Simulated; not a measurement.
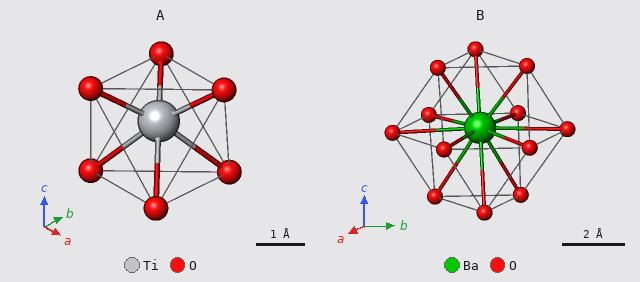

Coordination polyhedra in BaTiO₃ (R3m). Continuous shape measures are computed against ideal polyhedra (0 is ideal; above about 3 the distortion is strong). Source: the geometry relaxed with DFT r2SCAN, scalar-relativistic, plane waves, PAW.

> Name each polyhedron.

A. TiO6: a slightly distorted octahedron (coordination number 6, S = 0.18; next best trigonal prism, S = 16.8); mean bond 2.02 Å.
B. BaO12: an essentially ideal cuboctahedron (coordination number 12, S = 0.03; next best icosahedron, S = 5.3); mean bond 2.85 Å.

A run of the r2SCAN cell relaxation behind this (5 atoms in its input) needed 85 s of wall time on one thread of AMD EPYC 7R43 (Zen 3), with a peak memory of 0.52 GiB. The host was shared with other jobs. The program was a development build.
